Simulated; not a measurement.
A Fermi-surface calculation for EuGe$_{3}$Ir (space group I4mm, No. 107).

```
CELL_PARAMETERS angstrom
-2.23615 2.23615 5.06737
2.23615 -2.23615 5.06737
2.23615 2.23615 -5.06737
ATOMIC_POSITIONS crystal
Eu 0.00035 0.00035 0.00000
Ge 0.24508 0.74508 0.50000
Ge 0.74508 0.24508 0.50000
Ge 0.58438 0.58438 0.00000
Ir 0.34772 0.34772 0.00000
```

Method: DFT PBEsol, scalar-relativistic, plane waves, PAW; levels and slopes on a dense k mesh at the converged density. Collinear spin polarisation. k mesh for the levels: 24×24×24. The geometry was not relaxed (residual pressure −5 GPa). The cell comes from a database of computed structures, not from a measurement.

Six bands cross the Fermi level; this is a three-dimensional metal. One further band (spin-up band 43) only grazes it, and is left out of the picture of the sheets. The density of states at the Fermi level is 2.4 states/eV per primitive cell. The intraband plasma frequencies along the cartesian axes x, y and z of the cell as given are 3.1, 3.1 and 3.8 eV.

Spin-up band 40: four hole pockets on the G–M line, no more than about three mesh steps wide (each 0.04 % of the zone); mean Fermi speed 2.9 × 10⁵ m/s; weight Eu (68 %), Ge (23 %) and Ir (9 %).
Spin-up band 41: one hole pocket in a ring or shell around M (5.8 % of the zone); weight Eu (63 %), Ge (25 %) and Ir (12 %).
Spin-up band 42: a sheet that is open in all directions, neither an electron nor a hole pocket (the band is filled at X and P and empty at Γ, M and N); mean Fermi speed 3.0 × 10⁵ m/s; weight Eu (65 %), Ge (20 %) and Ir (15 %).
Spin-down band 34: one hole pocket in a ring or shell around M (3.2 % of the zone); weight Ge (61 %), Ir (29 %) and Eu (10 %).
Spin-down band 35: a multiply connected open sheet, with filled and empty regions both running through the repeated zones in all directions (the band is filled at X and P and empty at Γ, M and N); mean Fermi speed 5.6 × 10⁵ m/s.
Spin-down band 36: one electron pocket in a ring or shell around Γ (2.7 % of the zone); mean Fermi speed 5.1 × 10⁵ m/s; weight Ge (62 %), Ir (27 %) and Eu (10 %).
A pocket cut by a face of the zone is counted once with the part on the opposite face.
Weights are shares of the states' density in the atoms' Voronoi cells.
The shape of the surface of spin-up band 40 changes its kind within 0.03 eV of this level, so small parts may appear, vanish, join or separate.

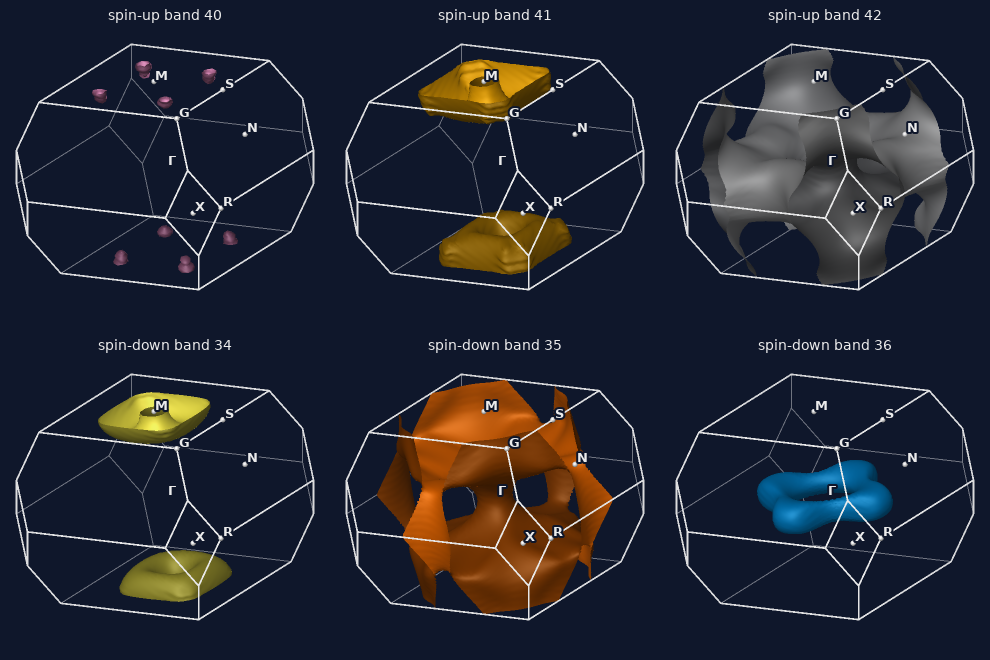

Each panel holds one band. The brighter face of a sheet looks towards empty states.

The f electrons are treated as band states by a semilocal functional, which places them too near the Fermi level in most such compounds. The run ends with a net moment of 6.8 μB a cell, the order reached from its starting moments, not necessarily the lowest. Spin-orbit coupling is left out; with Eu and Ir it can split, shift or remove sheets. A band edge lies within 0.03 eV of the Fermi level, so pockets and density of states there aren't settled. Necks and pockets thinner than about two mesh steps aren't resolved, so separate pockets may in truth be joined.

The run (self-consistency and the dense mesh) took 22 min on 2 threads of Arm Neoverse N1, on a shared host, peak memory 3.7 GiB.
